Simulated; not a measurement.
CuO: geometry relaxation (part 2 of 3)

The same run, continued: CuO (Cccm, 4 atoms in the cell); DFT PBE+U, scalar-relativistic, plane waves, PAW, Ueff = 4 eV on Cu d, spin-polarised; cutoff 420 eV, 14×14×8 k-mesh, Gaussian smearing of 0.1 eV, collinear spins. The structure derives from a Materials Project entry.

Geometry of the input (Å; fractional positions):
```
1.9910  -2.1536  0.0000
1.9910  2.1536  0.0000
0.0000  0.0000  5.1559
Cu -0.0000  0.5000  0.0000
Cu 0.5000  -0.0000  0.5000
O  0.5000  0.5000  0.2500
O  0.5000  0.5000  0.7500
```

## The program's output, continued
```
SCF iter  47: F=—  HF=-14380.760343 eV  |F-HF|=—  |Δ(HF+E_count)|=   1.77e-2  Δρ=1.45e-3 (↑6.27e-4 ↓1.45e-3)  dr2=1.01e-3  dr2_m=2.12e-4  M=0.154 μB ∫|m|=0.163 μB  β_m=0.54  ethr=1.31e-10  ⟨swp⟩=5.7  Hψ=76536  notcnv=0  defer=1
SCF iter  48: F=—  HF=-14380.762590 eV  |F-HF|=—  |Δ(HF+E_count)|=   2.25e-3  Δρ=4.08e-3 (↑4.08e-3 ↓2.22e-3)  dr2=9.29e-3  dr2_m=1.85e-3  M=-0.195 μB ∫|m|=0.199 μB  β_m=0.15  ethr=1.31e-10  ⟨swp⟩=5.4  Hψ=70061  notcnv=0  defer=91  recentre
SCF iter  49: F=—  HF=-14380.768456 eV  |F-HF|=—  |Δ(HF+E_count)|=   5.87e-3  Δρ=3.98e-3 (↑3.98e-3 ↓2.19e-3)  dr2=7.48e-3  dr2_m=1.51e-3  M=0.413 μB ∫|m|=0.428 μB  β_m=0.40  ethr=1.31e-10  ⟨swp⟩=5.5  Hψ=75540  notcnv=0  defer=97
SCF iter  50: F=—  HF=-14380.775571 eV  |F-HF|=—  |Δ(HF+E_count)|=   7.12e-3  Δρ=4.13e-3 (↑4.13e-3 ↓2.18e-3)  dr2=5.72e-3  dr2_m=2.52e-3  M=0.635 μB ∫|m|=0.657 μB  β_m=0.70  ethr=1.31e-10  ⟨swp⟩=4.7  Hψ=67306  notcnv=0  defer=2
SCF iter  51: F=—  HF=-14380.767301 eV  |F-HF|=—  |Δ(HF+E_count)|=   8.27e-3  Δρ=3.60e-3 (↑3.60e-3 ↓1.68e-3)  dr2=6.98e-3  dr2_m=1.02e-3  M=0.371 μB ∫|m|=0.386 μB  β_m=0.85  ethr=1.31e-10  ⟨swp⟩=5.0  Hψ=67325  notcnv=0  defer=1
SCF iter  52: F=—  HF=-14380.759998 eV  |F-HF|=—  |Δ(HF+E_count)|=   7.30e-3  Δρ=1.63e-3 (↑1.63e-3 ↓9.23e-4)  dr2=3.87e-4  dr2_m=5.85e-4  M=0.130 μB ∫|m|=0.134 μB  β_m=0.85  ethr=1.31e-10  ⟨swp⟩=5.4  Hψ=67588  notcnv=0  defer=4
SCF iter  53: F=—  HF=-14380.758982 eV  |F-HF|=—  |Δ(HF+E_count)|=   1.02e-3  Δρ=5.93e-4 (↑5.93e-4 ↓3.60e-4)  dr2=6.45e-5  dr2_m=7.76e-5  M=-0.037 μB ∫|m|=0.038 μB  β_m=0.88  ethr=1.31e-10  ⟨swp⟩=4.4  Hψ=62715  notcnv=0
SCF iter  54: F=—  HF=-14380.759176 eV  |F-HF|=—  |Δ(HF+E_count)|=   1.94e-4  Δρ=9.82e-4 (↑9.82e-4 ↓5.84e-4)  dr2=2.38e-4  dr2_m=1.95e-4  M=-0.064 μB ∫|m|=0.066 μB  β_m=0.94  ethr=1.31e-10  ⟨swp⟩=3.3  Hψ=46455  notcnv=0  recentre
SCF iter  55: F=—  HF=-14380.758897 eV  |F-HF|=—  |Δ(HF+E_count)|=   2.79e-4  Δρ=7.57e-5 (↑3.87e-5 ↓7.57e-5)  dr2=2.62e-6  dr2_m=2.95e-7  M=0.002 μB ∫|m|=0.002 μB  β_m=0.79  ethr=1.31e-10  ⟨swp⟩=3.8  Hψ=49023  notcnv=0
SCF iter  56: F=—  HF=-14380.758899 eV  |F-HF|=—  |Δ(HF+E_count)|=   2.43e-6  Δρ=9.29e-5 (↑9.29e-5 ↓7.26e-5)  dr2=7.30e-7  dr2_m=2.60e-6  M=0.008 μB ∫|m|=0.008 μB  β_m=0.89  ethr=1.31e-10  ⟨swp⟩=3.2  Hψ=37825  notcnv=0
SCF iter  57: F=—  HF=-14380.758900 eV  |F-HF|=—  |Δ(HF+E_count)|=   4.69e-7  Δρ=1.23e-4 (↑1.23e-4 ↓6.75e-5)  dr2=4.68e-6  dr2_m=2.59e-6  M=-0.008 μB ∫|m|=0.008 μB  β_m=0.84  ethr=1.31e-10  ⟨swp⟩=3.0  Hψ=39975  notcnv=0
SCF iter  58: F=—  HF=-14380.758896 eV  |F-HF|=—  |Δ(HF+E_count)|=   3.93e-6  Δρ=2.85e-5 (↑2.85e-5 ↓1.51e-5)  dr2=4.58e-7  dr2_m=7.41e-8  M=-0.001 μB ∫|m|=0.001 μB  β_m=0.92  ethr=1.31e-10  ⟨swp⟩=2.6  Hψ=34390  notcnv=0
iter 59 did not close the SCF: its close was put off for a magnetic moment that had not settled (scf_convergence_deferred on its scf_iter line)
SCF iter  59: F=-14380.758896 eV  HF=-14380.758896 eV  |F-HF|=1.41e-8  |Δ(HF+E_count)|=   9.98e-8  Δρ=1.03e-5 (↑8.91e-6 ↓1.03e-5)  dr2=2.05e-9  dr2_m=3.68e-8  M=0.001 μB ∫|m|=0.001 μB  β_m=0.62  ethr=1.31e-10  ⟨swp⟩=8.0  Hψ=111618  notcnv=0
iter 60 did not close the SCF: its close was put off for a magnetic moment that had not settled (scf_convergence_deferred on its scf_iter line)
SCF iter  60: F=-14380.758896 eV  HF=-14380.758896 eV  |F-HF|=2.60e-10  |Δ(HF+E_count)|=   4.62e-8  Δρ=2.50e-6 (↑1.80e-6 ↓2.50e-6)  dr2=1.17e-9  dr2_m=1.60e-9  M=0.000 μB ∫|m|=0.000 μB  β_m=0.81  ethr=4.09e-12  ⟨swp⟩=4.0  Hψ=93884  notcnv=0
iter 61 did not close the SCF: its close was put off for a magnetic moment that had not settled (scf_convergence_deferred on its scf_iter line)
SCF iter  61: F=-14380.758896 eV  HF=-14380.758896 eV  |F-HF|=5.64e-11  |Δ(HF+E_count)|=   2.05e-9  Δρ=6.10e-7 (↑4.01e-7 ↓6.10e-7)  dr2=1.12e-10  dr2_m=7.76e-11  M=0.000 μB ∫|m|=0.000 μB  β_m=0.91  ethr=2.33e-12  ⟨swp⟩=4.0  Hψ=86701  notcnv=0
SCF iter  62: F=-14380.758896 eV  HF=-14380.758896 eV  |F-HF|=1.82e-12  |Δ(HF+E_count)|=  1.11e-10  Δρ=8.21e-8 (↑5.34e-8 ↓8.21e-8)  dr2=1.32e-12  dr2_m=1.66e-12  M=0.000 μB ∫|m|=0.000 μB  ethr=1.00e-12  ⟨swp⟩=4.0  Hψ=76846  notcnv=0
WARN: the starting moments were not kept: the SCF closed with an absolute magnetisation of 6.3e-6 μB, where they sum to 0.38 μB in size (2 sites). That is at most 0.1 of that sum. Measured as dr2_m measures the in/out step, that magnetisation stands 3.0e-11 eV from none, at or under the dr2_threshold of 1.0e-7 eV: it is no larger than a step whose dr2_m would equal this threshold. The system may hold no moment; this SCF shows only that its start led to no more than that. To try another start: raise the starting moments (crystal.atoms[].spin, magnetization.per_species, magnetization.initial_magnetization, or on a non-collinear deck that types none of these the spinor_matrix: blocks that start its atoms; where the total moment is fixed, keep their sum and leave initial_magnetization as it is; typed ones take the place of any that the run laid by itself, positive ones on a crystal's lanthanoids without a Hubbard term where scf.initial_density.shell_occupations: [] is typed) or, if the notice of its spin-set hold's release reads "site moments contracting" or "site moments show no strong build", lengthen the hold (scf.mixing.spin_hold: { on: { confirm: 4 } }). Each may lead to a state that holds a moment. A second SCF, from the converged charge density, with the starting moments and any scf.initial_density.shell_occupations laid on it anew, would have followed, and was not run: the deck does not ask for one (magnetization.retry_lost_moments is false, the default). To let it run, set magnetization.retry_lost_moments: true and run the deck again, where that key's refused combinations let it; where memory then withholds it, that run's warning says so.
The SCF converged. Along the directions that its mixing steps explored, a Ritz value of the dielectric operator 1 − χ₀K read negative at each of the last 4 readings (its real part and the size of its imaginary part sum to between -0.36 and -0.25).
SCF 1 converged in 62 iterations: F = -14380.758896 eV  dr2 = 1.32e-12
  greatest PAW one-centre occupation: 1.000 electrons in one spin orbital (limit 2), on the Cu atom at site 1 (counted from 0), in its partial waves of l = 0
relax step   1: F+E_penalty+E_count = -14380.75889574 eV  Δ(F+E_penalty+E_count) = +0.000e0 eV  max|allowed force component| = 1.804e-16 eV/Å  Δτ_max = 0.0000 Å  P = +3.469 GPa  Ω = 44.214 Å³  (62 SCF iters, accepted)
Crystal: 4 atoms, lattice volume = 44.753 Å³
Basis set: ecut = 420 eV, 865 PW (Γ), exchange–correlation on 40×40×72 points (8 copies of the dense FFT grid, shifted against one another)
Initial density: handed on by an earlier stage of this run
Starting moments: Σ|m| = 0.38 μB on 2 of 4 sites; this step starts from the density that it was given
Initial wavefunctions: those handed on with the density
iter 1 solved again at ethr=3.44e-6 eV; its pass at ethr=3.10e-3 eV (dr2=1.72e-3 eV) is discarded
SCF iter   1: F=—  HF=-14380.765985 eV  |F-HF|=—  |Δ(HF+E_count)|=         —  Δρ=1.26e-3 (↑1.26e-3 ↓1.11e-3)  dr2=1.63e-3  dr2_m=1.23e-5  M=-0.000 μB ∫|m|=0.000 μB  β_m=0.30  ethr=3.44e-6  ⟨swp⟩=1.3  Hψ=78934  notcnv=0
preconditioner: auto → Kerker (q_TF=auto, 2.779 Å⁻¹)  [metal: Δε(μ)=0.012 eV  Ē_g=12.793 eV  σ=0.100 eV  W_gap=0.07  n_scr=16 (ndim 8)  ℏωp=32.4 eV  f_vac=0.056  D(μ)=2.37/eV (n_scr^D=18)]
spin=Collinear: Kerker preconditioning applied to the charge; magnetization (m = ρ↑ − ρ↓) channel mixes plain (no charge-response kernel on spin).
SCF iter   2: F=—  HF=-14380.765759 eV  |F-HF|=—  |Δ(HF+E_count)|=   2.26e-4  Δρ=3.36e-4 (↑3.36e-4 ↓2.97e-4)  dr2=8.20e-5  dr2_m=5.97e-6  M=-0.000 μB ∫|m|=0.000 μB  β_m=0.33  ethr=3.26e-6  ⟨swp⟩=2.5  Hψ=24845  notcnv=0
SCF iter   3: F=—  HF=-14380.765741 eV  |F-HF|=—  |Δ(HF+E_count)|=   1.82e-5  Δρ=2.51e-4 (↑2.51e-4 ↓2.10e-4)  dr2=4.42e-5  dr2_m=2.30e-6  M=-0.000 μB ∫|m|=0.000 μB  β_m=0.42  ethr=1.64e-7  ⟨swp⟩=2.0  Hψ=25785  notcnv=0
SCF iter   4: F=—  HF=-14380.765741 eV  |F-HF|=—  |Δ(HF+E_count)|=   3.69e-7  Δρ=8.82e-5 (↑7.91e-5 ↓8.82e-5)  dr2=5.26e-6  dr2_m=1.75e-7  M=-0.000 μB ∫|m|=0.000 μB  β_m=0.63  ethr=8.85e-8  ⟨swp⟩=2.2  Hψ=24197  notcnv=0
SCF iter   5: F=—  HF=-14380.765749 eV  |F-HF|=—  |Δ(HF+E_count)|=   8.40e-6  Δρ=4.54e-5 (↑4.54e-5 ↓4.25e-5)  dr2=2.47e-6  dr2_m=1.09e-8  M=-0.000 μB ∫|m|=0.000 μB  β_m=0.81  ethr=1.05e-8  ⟨swp⟩=2.0  Hψ=26223  notcnv=0
SCF iter   6: F=—  HF=-14380.765749 eV  |F-HF|=—  |Δ(HF+E_count)|=   4.26e-7  Δρ=1.44e-5 (↑1.07e-5 ↓1.44e-5)  dr2=1.41e-7  dr2_m=2.04e-8  M=-0.001 μB ∫|m|=0.001 μB  β_m=0.91  ethr=4.93e-9  ⟨swp⟩=2.5  Hψ=26107  notcnv=0
SCF iter   7: F=—  HF=-14380.765749 eV  |F-HF|=—  |Δ(HF+E_count)|=   1.51e-7  Δρ=1.23e-5 (↑8.82e-6 ↓1.23e-5)  dr2=1.92e-8  dr2_m=4.11e-8  M=-0.001 μB ∫|m|=0.001 μB  β_m=0.95  ethr=2.81e-10  ⟨swp⟩=2.0  Hψ=26216  notcnv=0
SCF iter   8: F=—  HF=-14380.765749 eV  |F-HF|=—  |Δ(HF+E_count)|=   7.34e-8  Δρ=1.45e-5 (↑1.45e-5 ↓1.43e-5)  dr2=1.39e-9  dr2_m=8.44e-8  M=-0.001 μB ∫|m|=0.001 μB  β_m=0.98  ethr=3.84e-11  ⟨swp⟩=2.0  Hψ=26805  notcnv=0
SCF iter   9: F=—  HF=-14380.765749 eV  |F-HF|=—  |Δ(HF+E_count)|=   3.24e-8  Δρ=1.28e-5 (↑1.28e-5 ↓1.15e-5)  dr2=2.84e-9  dr2_m=6.00e-8  M=-0.001 μB ∫|m|=0.001 μB  β_m=0.99  ethr=2.79e-12  ⟨swp⟩=2.0  Hψ=29134  notcnv=0
SCF iter  10: F=—  HF=-14380.765749 eV  |F-HF|=—  |Δ(HF+E_count)|=   7.19e-8  Δρ=4.92e-6 (↑4.92e-6 ↓3.87e-6)  dr2=2.82e-9  dr2_m=7.29e-9  M=-0.000 μB ∫|m|=0.000 μB  β_m=0.99  ethr=2.79e-12  ⟨swp⟩=2.0  Hψ=32111  notcnv=0
SCF iter  11: F=—  HF=-14380.765749 eV  |F-HF|=—  |Δ(HF+E_count)|=   9.67e-9  Δρ=8.05e-7 (↑8.05e-7 ↓8.02e-7)  dr2=8.00e-11  dr2_m=2.45e-10  M=-0.000 μB ∫|m|=0.000 μB  β_m=1.00  ethr=2.79e-12  ⟨swp⟩=2.0  Hψ=31088  notcnv=0
SCF iter  12: F=-14380.765749 eV  HF=-14380.765749 eV  |F-HF|=7.28e-12  |Δ(HF+E_count)|=  2.62e-10  Δρ=1.21e-7 (↑1.21e-7 ↓9.89e-8)  dr2=2.22e-11  dr2_m=2.07e-13  M=0.000 μB ∫|m|=0.000 μB  ethr=1.00e-12  ⟨swp⟩=5.0  Hψ=76593  notcnv=0
the starting moments were not kept: the SCF closed with an absolute magnetisation of 2.0e-6 μB, where they sum to 0.38 μB in size (2 sites). That is at most 0.1 of that sum. Measured as dr2_m measures the in/out step, that magnetisation stands 3.3e-12 eV from none, at or under the dr2_threshold of 4.0e-11 eV: it is no larger than a step whose dr2_m would equal this threshold.
The SCF converged. Along the directions that its mixing steps explored, a Ritz value of the dielectric operator 1 − χ₀K read negative at each of the last 4 readings (its real part and the size of its imaginary part sum to between -0.31 and -0.28).
SCF 2 converged in 12 iterations: F = -14380.765749 eV  dr2 = 2.22e-11
[... from here on the iterations of each SCF are left out, up to the last one ...]
relax step   2: F+E_penalty+E_count = -14380.76574901 eV  Δ(F+E_penalty+E_count) = -6.853e-3 eV  max|allowed force component| = 5.551e-17 eV/Å  Δτ_max = 0.0000 Å  P = +1.740 GPa  Ω = 44.753 Å³  energy of the carried Pulay correction = -2.166e-3 eV  (12 SCF iters, accepted)
[... from here on the SCF iterations and repeated set-up lines of each step are left out, up to the last step ...]
SCF 3 converged in 13 iterations: F = -14380.767342 eV  dr2 = 6.36e-12
relax step   3: F+E_penalty+E_count = -14380.76734163 eV  Δ(F+E_penalty+E_count) = -1.593e-3 eV  max|allowed force component| = 1.388e-16 eV/Å  Δτ_max = 0.0000 Å  P = -0.081 GPa  Ω = 45.347 Å³  energy of the carried Pulay correction = -4.527e-3 eV  (13 SCF iters, accepted)
SCF 4 converged in 12 iterations: F = -14380.767807 eV  dr2 = 2.99e-12
relax step   4: F+E_penalty+E_count = -14380.76780721 eV  Δ(F+E_penalty+E_count) = -4.656e-4 eV  max|allowed force component| = 3.053e-16 eV/Å  Δτ_max = 0.0000 Å  P = -0.019 GPa  Ω = 45.336 Å³  energy of the carried Pulay correction = -4.489e-3 eV  (12 SCF iters, accepted)
SCF 5 converged in 11 iterations: F = -14380.767853 eV  dr2 = 1.14e-12
relax step   5: F+E_penalty+E_count = -14380.76785253 eV  Δ(F+E_penalty+E_count) = -4.532e-5 eV  max|allowed force component| = 1.388e-16 eV/Å  Δτ_max = 0.0000 Å  P = -0.004 GPa  Ω = 45.330 Å³  energy of the carried Pulay correction = -4.465e-3 eV  (11 SCF iters, accepted)
SCF 6 converged in 11 iterations: F = -14380.774018 eV  dr2 = 1.47e-12
relax step   6: F+E_penalty+E_count = -14380.77401763 eV  Δ(F+E_penalty+E_count) = -6.165e-3 eV  max|allowed force component| = 1.388e-16 eV/Å  Δτ_max = 0.0000 Å  P = +0.202 GPa  Ω = 45.330 Å³  stress off target by 4.32e-1 GPa  SCF on the basis re-selected at this cell (its energy is not comparable with the rows above)  (11 SCF iters)
SCF 7 converged in 12 iterations: F = -14380.774393 eV  dr2 = 4.14e-12
relax step   7: F+E_penalty+E_count = -14380.77439311 eV  Δ(F+E_penalty+E_count) = -3.755e-4 eV  max|allowed force component| = 1.388e-16 eV/Å  Δτ_max = 0.0000 Å  P = +0.032 GPa  Ω = 45.413 Å³  energy of the carried Pulay correction = -3.281e-4 eV  (12 SCF iters, accepted)
SCF 8 converged in 10 iterations: F = -14380.774353 eV  dr2 = 1.29e-11
relax step   8: F+E_penalty+E_count = -14380.77435288 eV  Δ(F+E_penalty+E_count) = +4.023e-5 eV  max|allowed force component| = 1.110e-16 eV/Å  Δτ_max = 0.0000 Å  P = -0.001 GPa  Ω = 45.427 Å³  energy of the carried Pulay correction = -3.810e-4 eV  (10 SCF iters, accepted)
SCF 9 converged in 9 iterations: F = -14380.775020 eV  dr2 = 2.50e-12
relax step   9: F+E_penalty+E_count = -14380.77502028 eV  Δ(F+E_penalty+E_count) = -6.674e-4 eV  max|allowed force component| = 1.249e-16 eV/Å  Δτ_max = 0.0000 Å  P = +0.011 GPa  Ω = 45.427 Å³  stress off target by 9.81e-2 GPa  SCF on the basis re-selected at this cell (its energy is not comparable with the rows above)  (9 SCF iters)
SCF 10 converged in 11 iterations: F = -14380.775094 eV  dr2 = 7.43e-13
relax step  10: F+E_penalty+E_count = -14380.77509378 eV  Δ(F+E_penalty+E_count) = -7.350e-5 eV  max|allowed force component| = 1.388e-16 eV/Å  Δτ_max = 0.0000 Å  P = -0.002 GPa  Ω = 45.435 Å³  energy of the carried Pulay correction = -3.247e-5 eV  (11 SCF iters, accepted)
iter 1 solved again at ethr=7.59e-8 eV; its pass at ethr=3.10e-3 eV (dr2=3.80e-5 eV) is discarded
SCF iter   1: F=—  HF=-14380.774941 eV  |F-HF|=—  |Δ(HF+E_count)|=         —  Δρ=1.02e-4 (↑1.02e-4 ↓1.02e-4)  dr2=4.54e-7  dr2_m=1.72e-11  M=-0.000 μB ∫|m|=0.000 μB  β_m=0.30  ethr=7.59e-8  ⟨swp⟩=3.0  Hψ=110072  notcnv=0
preconditioner: auto → Kerker (q_TF=auto, 2.772 Å⁻¹)  [metal: Δε(μ)=0.001 eV  Ē_g=12.682 eV  σ=0.100 eV  W_gap=0.01  n_scr=16 (ndim 8)  ℏωp=32.1 eV  f_vac=0.066  D(μ)=2.35/eV (n_scr^D=20)]
spin=Collinear: Kerker preconditioning applied to the charge; magnetization (m = ρ↑ − ρ↓) channel mixes plain (no charge-response kernel on spin).
SCF iter   2: F=—  HF=-14380.775051 eV  |F-HF|=—  |Δ(HF+E_count)|=   1.09e-4  Δρ=7.20e-5 (↑7.20e-5 ↓7.20e-5)  dr2=2.25e-7  dr2_m=2.03e-11  M=-0.000 μB ∫|m|=0.000 μB  β_m=0.65  ethr=9.08e-10  ⟨swp⟩=1.4  Hψ=18521  notcnv=0
SCF iter   3: F=—  HF=-14380.775160 eV  |F-HF|=—  |Δ(HF+E_count)|=   1.09e-4  Δρ=2.47e-6 (↑2.00e-6 ↓2.47e-6)  dr2=4.10e-9  dr2_m=4.07e-11  M=-0.000 μB ∫|m|=0.000 μB  β_m=0.54  ethr=4.50e-10  ⟨swp⟩=2.1  Hψ=25616  notcnv=0
SCF iter   4: F=—  HF=-14380.775160 eV  |F-HF|=—  |Δ(HF+E_count)|=   8.42e-9  Δρ=1.02e-6 (↑1.02e-6 ↓6.49e-7)  dr2=5.24e-10  dr2_m=4.79e-11  M=-0.000 μB ∫|m|=0.000 μB  β_m=0.50  ethr=8.21e-12  ⟨swp⟩=2.0  Hψ=30690  notcnv=0
SCF iter   5: F=—  HF=-14380.775160 eV  |F-HF|=—  |Δ(HF+E_count)|=  3.07e-10  Δρ=5.33e-7 (↑5.33e-7 ↓4.08e-7)  dr2=4.50e-11  dr2_m=6.17e-11  M=-0.000 μB ∫|m|=0.000 μB  β_m=0.75  ethr=1.05e-12  ⟨swp⟩=2.0  Hψ=23183  notcnv=0
SCF iter   6: F=—  HF=-14380.775160 eV  |F-HF|=—  |Δ(HF+E_count)|=  2.09e-10  Δρ=5.69e-7 (↑4.93e-7 ↓5.69e-7)  dr2=4.61e-12  dr2_m=1.16e-10  M=-0.000 μB ∫|m|=0.000 μB  β_m=0.75  ethr=1.00e-12  ⟨swp⟩=4.8  Hψ=67777  notcnv=0
SCF iter   7: F=—  HF=-14380.775160 eV  |F-HF|=—  |Δ(HF+E_count)|=  3.27e-11  Δρ=5.99e-7 (↑5.53e-7 ↓5.99e-7)  dr2=2.63e-12  dr2_m=1.37e-10  M=-0.000 μB ∫|m|=0.000 μB  β_m=0.87  ethr=1.00e-12  ⟨swp⟩=4.0  Hψ=60871  notcnv=0
SCF iter   8: F=-14380.775160 eV  HF=-14380.775160 eV  |F-HF|=1.46e-11  |Δ(HF+E_count)|=  1.75e-10  Δρ=2.21e-7 (↑2.17e-7 ↓2.21e-7)  dr2=2.42e-12  dr2_m=1.95e-11  M=-0.000 μB ∫|m|=0.000 μB  ethr=1.00e-12  ⟨swp⟩=5.0  Hψ=71032  notcnv=0
the starting moments were not kept: the SCF closed with an absolute magnetisation of 2.2e-5 μB, where they sum to 0.38 μB in size (2 sites). That is at most 0.1 of that sum.
SCF 11 converged in 8 iterations: F = -14380.775160 eV  dr2 = 2.42e-12
relax step  11: F+E_penalty+E_count = -14380.77516036 eV  Δ(F+E_penalty+E_count) = -6.658e-5 eV  max|allowed force component| = 1.388e-16 eV/Å  Δτ_max = 0.0000 Å  P = -0.000 GPa  Ω = 45.435 Å³  stress off target by 3.58e-2 GPa  SCF on the basis re-selected at this cell (its energy is not comparable with the rows above)  (8 SCF iters)
```

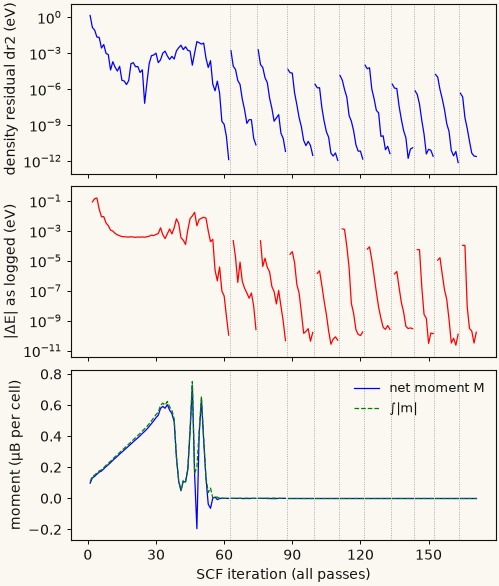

*Convergence of the self-consistent field: density residual dr2, size of the energy change and magnetic moment against the SCF iteration. The dotted lines part the SCF passes of the relaxation: geometry steps, rejected trials and re-solves on a re-selected basis.*

The 11 passes take 8 to 62 iterations each, 171 in all. The net moment goes from 0.1 to 0.0 μB per cell, with excursions between −0.2 and 0.7 on the way, and ∫|m| falls to zero.

Timing: a run of the PBE+U cell relaxation behind this (4 atoms in its input) needed 5.7 min (wall time) on 2 threads of Arm Neoverse V2, with a peak memory of 1 GiB. Launch command: `dft run input.yaml --threads 2 --pin off --max-ram 5120MiB --backend cpu --events-out ev --progress --plain --runs-dir out`. The host was shared with other jobs. The program was a development build.
